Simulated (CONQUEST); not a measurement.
# BaTiO3 (P4mm) in CONQUEST: a series of runs

One crystal, BaTiO3, is run at these levels: PBE; tasks: single point.

All numbers are computed with CONQUEST 1.3; they aren't measurements. Logs are shortened: lines on timing, memory, paths and dates and some standing lists are left out, and cuts for length are marked.

## (1) Starting point

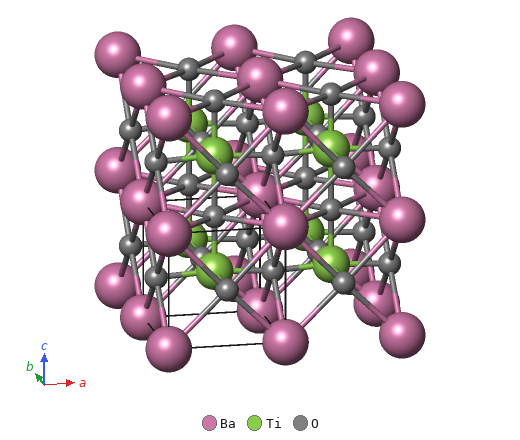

The structure, seen slightly off an axis (barium pink, titanium green, oxygen grey).

## (2) Single point, PBE

File Conquest_input:

```
IO.Title BaTiO3
IO.Coordinates coords.dat
IO.FractionalAtomicCoords T
IO.Iprint 2
IO.Iprint_init 1
General.NumberOfSpecies 3
General.PseudopotentialType hamann
AtomMove.TypeOfRun static
AtomMove.FullStress T
Grid.GridCutoff 150
DM.SolutionMethod diagon
Diag.MPMesh T
Diag.GammaCentred T
Diag.MPMeshX 7
Diag.MPMeshY 7
Diag.MPMeshZ 7
Diag.kT 0.00183747
minE.SCTolerance 1e-6
SC.MaxIters 100
IO.AtomChargeOutput T
%block ChemicalSpeciesLabel
1 137.330 Ba
2 47.880 Ti
3 16.000 O
%endblock
```

File coords.dat:

```
    7.5585265533     0.0000000000     0.0000000000
    0.0000000000     7.5585265533     0.0000000000
    0.0000000000     0.0000000000     7.5929195687
5
  0.0000000000   0.0000000000   0.0000000000 1 T T T
  0.5000000000   0.5000000000   0.5100000000 2 T T T
  0.5000000000   0.0000000000   0.4830000000 3 T T T
  0.0000000000   0.5000000000   0.4830000000 3 T T T
  0.5000000000   0.5000000000   0.9810000000 3 T T T
```

Potentials or basis: PseudoDojo NC PBE, SZ, grid cutoff 150 Ha.

Command:

```bash
$ Conquest
```

The program printed:

```text
Simulation cell dimensions:     7.5585 a0 x     7.5585 a0 x     7.5929 a0

      Atomic coordinates (a0)
         Atom         X         Y         Z  Species
            1    0.0000    0.0000    0.0000        1
            2    3.7793    3.7793    3.8724        2
            3    3.7793    0.0000    3.6674        3
            4    0.0000    3.7793    3.6674        3
            5    3.7793    3.7793    7.4487        3

         Monkhorst-Pack mesh:   7 x   7 x   7 gamma-centred
        This calculation includes non-local pseudopotentials,
         with a maximum core radius of     10.78210748

    Job title: BaTiO3
    Job to be run: static calculation

[... 5 lines left out ...]
      Using Fermi-Dirac smearing

    Integration grid size:     48 x   48 x   48

    Integration grid spacing:  0.157 a0 x 0.157 a0 x 0.158 a0

    Number of species:  3
    --------------------------------------------------------
    |   #  mass (au)  Charge (e)  SF Rad (a0)  NSF  Label  |
    --------------------------------------------------------
    |   1    137.330      10.000       11.073    5  Ba     |
    |   2     47.880      12.000        8.542   10  Ti     |
    |   3     16.000       6.000        5.220    4  O      |
    --------------------------------------------------------
          SCF tolerance:                 0.00000100
          SCF iterations:               100

    The functional used will be GGA PBE96

           radial cut-off to be used is taken to be max PAO cut-off radius for this species:   10.782107

           greatest ang. mom. for making density from PAOs:  1

           radial cut-off to be used is taken to be max PAO cut-off radius for this species:    8.226919

           greatest ang. mom. for making density from PAOs:  2

           radial cut-off to be used is taken to be max PAO cut-off radius for this species:    4.914330

           greatest ang. mom. for making density from PAOs:  1
    Minimum blocs/proc is     1728. Maximum blocs/proc is     1728
    set_atom_dens: In set_atomic_density, electrons :      40.000000000000
 matrix_size & matrix_size_padH =           27          27

    Screened ion int: energy:    -102.932397677639 Ha

    new_SC_potl: Starting.  Tolerance:  0.10000E-05

    PulayMixSC: Starting Pulay mixing, A_up =  0.500 A_dn =  0.500
    PulayMixSC: Spin non-polarised calculation.
          Harris-Foulkes Energy            :      -137.472271587162027 Ha
          (TS=0 as O(N) or entropic contribution is negligible)
          DFT Total Energy                 :      -136.462530038266607 Ha
          Total number of electrons        :        39.999999999999950
    PulayMixSC: Pulay iteration     1 residual:              0.12051E-01
          Harris-Foulkes Energy            :      -137.467293154739139 Ha
          GroundState Energy (E-(1/2)TS)   :      -137.468092563593530 Ha
          Free Energy (E-TS)               :      -137.468891972447921 Ha
          DFT Total Energy                 :      -133.821485507836286 Ha
          Total number of electrons        :        40.000004027115644
    PulayMixSC: Pulay iteration     2 residual:              0.19268E-01
          Harris-Foulkes Energy            :      -137.179701150222797 Ha
          (TS=0 as O(N) or entropic contribution is negligible)
          DFT Total Energy                 :      -136.819988199601056 Ha
          Total number of electrons        :        40.000001837224346
    PulayMixSC: Pulay iteration     3 residual:              0.66577E-02
          Harris-Foulkes Energy            :      -137.090407057706642 Ha
          (TS=0 as O(N) or entropic contribution is negligible)
          DFT Total Energy                 :      -137.046225701000651 Ha
          Total number of electrons        :        40.000001217725568
    PulayMixSC: Pulay iteration     4 residual:              0.22103E-02
          Harris-Foulkes Energy            :      -137.080693734053312 Ha
          (TS=0 as O(N) or entropic contribution is negligible)
          DFT Total Energy                 :      -137.080257309266869 Ha
          Total number of electrons        :        39.999999873767429
    PulayMixSC: Pulay iteration     5 residual:              0.23953E-03
          Harris-Foulkes Energy            :      -137.081159180690548 Ha
          (TS=0 as O(N) or entropic contribution is negligible)
          DFT Total Energy                 :      -137.077954814829411 Ha
          Total number of electrons        :        39.999999607299166
    PulayMixSC: Pulay iteration     6 residual:              0.57675E-03
          Harris-Foulkes Energy            :      -137.080701003476861 Ha
          (TS=0 as O(N) or entropic contribution is negligible)
          DFT Total Energy                 :      -137.079933095380653 Ha
          Total number of electrons        :        39.999999742374150
    PulayMixSC: Pulay iteration     7 residual:              0.28168E-03
          Harris-Foulkes Energy            :      -137.080555091071574 Ha
          (TS=0 as O(N) or entropic contribution is negligible)
          DFT Total Energy                 :      -137.080535842334342 Ha
          Total number of electrons        :        39.999999905484138
    PulayMixSC: Pulay iteration     8 residual:              0.45306E-04
          Harris-Foulkes Energy            :      -137.080551812945004 Ha
          (TS=0 as O(N) or entropic contribution is negligible)
          DFT Total Energy                 :      -137.080549817328290 Ha
          Total number of electrons        :        39.999999895509795
    PulayMixSC: Pulay iteration     9 residual:              0.14901E-04
          Harris-Foulkes Energy            :      -137.080551443468806 Ha
          (TS=0 as O(N) or entropic contribution is negligible)
          DFT Total Energy                 :      -137.080551438832913 Ha
          Total number of electrons        :        39.999999896675810
    PulayMixSC: Pulay iteration    10 residual:              0.69262E-06
    PulayMixSC: Reached SCF tolerance of  0.69262E-06 after     10 iterations
      | Number of electrons      =        40.000000
      |* band energy as 2Tr[K.H] =       -32.083705480476439 Ha
      |  screened ion-ion energy =      -102.932397677638903 Ha
      |  Ha correction           =        -3.290814316401474 Ha
      |  XC correction           =         1.226390040616166 Ha
      |* Harris-Foulkes energy   =      -137.080551443468806 Ha
      |* DFT total energy        =      -137.080551438832913 Ha
      |  estimated accuracy      =        -0.000000004635893 Ha

    force: Forces on atoms (Ha/a0)
    force:  Atom   X              Y              Z
    force:     1  -0.0000000000  -0.0000000000  -0.0051759408
    force:     2   0.0000000000   0.0000000000   0.0047852558
    force:     3   0.0000000000   0.0000000000   0.0047602425
    force:     4  -0.0000000000   0.0000000000   0.0047602425
    force:     5   0.0000000000   0.0000000000  -0.0100368276

    force: Maximum force :        0.01003683(Ha/a0) on atom         5 in z direction
    force: Force Residual:        0.00625694 Ha/a0
    force: Total stress:         -9.19661201     0.00000000     0.00000000 GPa
                             0.00000000    -9.19661201     0.00000000
                             0.00000000     0.00000000   -10.73963562
    force: Average pressure:      9.71095321 GPa

    force: Finished force
    get_E_and_F: Change in energy during last step of electronic optimisation:  0.36948E-06

    BIBLIOGRAPHY: Please consider citing the following references in the conquest.bib file

    CONQUEST:         Bowler2002pt, Miyazaki2004, Nakata2020
    Basis:            Bowler2019
    DM:               Bowler:2006xr
    Pseudopotentials: Hamann2013, Bowler2019
    XC functional:    Perdew1996
```

Wall time 65 s (1 thread of Intel Xeon 6975P-C (Granite Rapids), shared host); peak memory 0.62 GiB.

Results:

```yaml
Free_energy: -3730.1518 eV
Pressure: 9.7 GPa
Largest_force: 0.516 eV/Å
Band_gap_on_the_k_mesh: 1.50 eV, indirect (least direct gap 1.59 eV)
Mulliken_charges: Ba +1.58; Ti +0.89; O -0.82 e
```

Forces on the atoms (eV/Å):
```
Ba   0.000  0.000 -0.266
Ti   0.000  0.000  0.246
O    0.000  0.000  0.245
O    0.000  0.000  0.245
O    0.000  0.000 -0.516
```

Levels at points of the mesh, in eV from the valence-band top:
```csv
k point,band 18,band 19,band 20,band 21,band 22,band 23
"(0.00, 0.00, 0.00)",-0.14,-0.14,-0.09,1.50,1.84,1.84
```

Caveat: the atomic basis is small; Mulliken charges move with the basis; spin-orbit coupling is left out, which moves the levels of the heavy elements; an odd mesh through Γ misses points on the zone boundary, where band edges often lie; the basis of atomic orbitals isn't converged, which shifts pressures, moduli and gaps. Expect the measured gap to be larger: semilocal functionals such as PBE lack the derivative discontinuity.

## (3) Single point, PBE (atoms moved at random, drawn with an rms of 0.05 Å)

Conquest_input is that of step 2.

File coords.dat:

```
    7.5585265533     0.0000000000     0.0000000000
    0.0000000000     7.5585265533     0.0000000000
    0.0000000000     0.0000000000     7.5929195687
5
  0.0153840000   0.9900890000   0.0038750000 1 T T T
  0.5003450000   0.4968850000   0.5066190000 2 T T T
  0.5004510000   0.9963090000   0.4874480000 3 T T T
  0.0004610000   0.5134300000   0.4783700000 3 T T T
  0.4930380000   0.5064820000   0.9753670000 3 T T T
```

Potentials or basis: PseudoDojo NC PBE, DZP, grid cutoff 150 Ha.

Command:

```bash
$ Conquest
```

Wall time 5.5 min (1 thread of Intel Xeon 6975P-C (Granite Rapids), shared host); peak memory 1.5 GiB.

It converged, with:

```yaml
Free_energy: -3737.4238 eV
Pressure: 5.2 GPa
Largest_force: 0.674 eV/Å
Band_gap_on_the_k_mesh: 1.80 eV, indirect (least direct gap 1.98 eV)
Mulliken_charges: Ba +1.26; Ti +1.34; O -0.87, -0.85 e
```

Forces on the atoms (eV/Å):
```
Ba  -0.486  0.351 -0.309
Ti   0.191 -0.033  0.223
O    0.088  0.454 -0.080
O   -0.054 -0.438  0.153
O    0.279 -0.337  0.000
```

Stress tensor (GPa, compression positive):
```
 4.33 -0.25  0.27
-0.25  5.03 -0.61
 0.27 -0.61  6.17
```

Caveat: Mulliken charges move with the basis; spin-orbit coupling is left out, which moves the levels of the heavy elements; an odd mesh through Γ misses points on the zone boundary, where band edges often lie; the basis of atomic orbitals isn't converged, which shifts pressures, moduli and gaps.

## (4) Single point, PBE (atoms moved at random, drawn with an rms of 0.05 Å)

Conquest_input is that of step 3.

coords.dat is that of step 3.

Potentials or basis: PseudoDojo NC PBE, DZ, grid cutoff 150 Ha.

Command:

```bash
$ Conquest
```

Run time: 2.1 min. Hardware: 1 thread of Intel Xeon 6975P-C (Granite Rapids), shared host; peak memory 0.91 GiB.

Results (log left out):

```
Free energy            : -3735.6626 eV
Pressure               : 4.8 GPa
Largest force          : 0.915 eV/Å
Band gap on the k mesh : 1.81 eV, indirect (least direct gap 2.02 eV)
Mulliken charges       : Ba +1.82; Ti +1.32; O -1.05, -1.06, -1.03 e
```

Forces on the atoms (eV/Å):
```
Ba  -0.656  0.488 -0.412
Ti   0.256 -0.034  0.080
O    0.123  0.453 -0.016
O   -0.050 -0.529  0.258
O    0.343 -0.390  0.069
```

Stress tensor (GPa, compression positive):
```
 3.70 -0.33  0.27
-0.33  4.59 -0.69
 0.27 -0.69  6.06
```

Caveat: the atomic basis is small; Mulliken charges move with the basis; spin-orbit coupling is left out, which moves the levels of the heavy elements; an odd mesh through Γ misses points on the zone boundary, where band edges often lie; the basis of atomic orbitals isn't converged, which shifts pressures, moduli and gaps.

## (5) Single point, PBE (atoms moved at random, drawn with an rms of 0.05 Å)

Conquest_input is that of step 4.

coords.dat is that of step 4.

Potentials or basis: PseudoDojo NC PBE, SZP, grid cutoff 150 Ha.

Command:

```bash
$ Conquest
```

Run time: 3.6 min. Hardware: 1 thread of Intel Xeon 6975P-C (Granite Rapids), shared host; peak memory 1.2 GiB.

It converged, with:

```
Free energy            : -3736.3442 eV
Pressure               : 7.1 GPa
Largest force          : 0.656 eV/Å
Band gap on the k mesh : 1.56 eV, indirect (least direct gap 1.78 eV)
Mulliken charges       : Ba +1.05; Ti +0.72; O -0.59 e
```

Forces in eV/Å, atoms in the order of the input:
```
Ba  -0.477  0.343 -0.292
Ti   0.203 -0.080  0.276
O    0.088  0.483 -0.131
O   -0.067 -0.415  0.090
O    0.268 -0.324  0.021
```

Stress tensor (GPa, compression positive):
```
 6.36 -0.25  0.26
-0.25  6.94 -0.60
 0.26 -0.60  7.95
```

Caveat: the atomic basis is small; Mulliken charges move with the basis; spin-orbit coupling is left out, which moves the levels of the heavy elements; an odd mesh through Γ misses points on the zone boundary, where band edges often lie; the basis of atomic orbitals isn't converged, which shifts pressures, moduli and gaps.

## (6) Summary

| potentials or basis | cell | gap on the mesh (eV) | pressure (GPa) | largest force (eV/Å) |
| --- | --- | --- | --- | --- |
| PseudoDojo NC PBE, SZ, grid cutoff 150 Ha | as given | 1.50 | 9.7 | 0.52 |
| PseudoDojo NC PBE, DZP, grid cutoff 150 Ha | atoms moved at random, drawn with an rms of 0.05 Å | 1.80 | 5.2 | 0.67 |
| PseudoDojo NC PBE, DZ, grid cutoff 150 Ha | atoms moved at random, drawn with an rms of 0.05 Å | 1.81 | 4.8 | 0.92 |
| PseudoDojo NC PBE, SZP, grid cutoff 150 Ha | atoms moved at random, drawn with an rms of 0.05 Å | 1.56 | 7.1 | 0.66 |

Alike in all rows: task single point; level PBE; no spin polarisation; k mesh 7 × 7 × 7; smearing fermi-dirac 0.05 eV.

Caveats: spin-orbit coupling is left out, which moves the levels of the heavy elements; an odd mesh through Γ misses points on the zone boundary, where band edges often lie; the basis of atomic orbitals isn't converged, which shifts pressures, moduli and gaps; the atomic basis is small (some runs).

Total energies depend on the potentials used, so only differences within one code and one set of settings carry meaning.
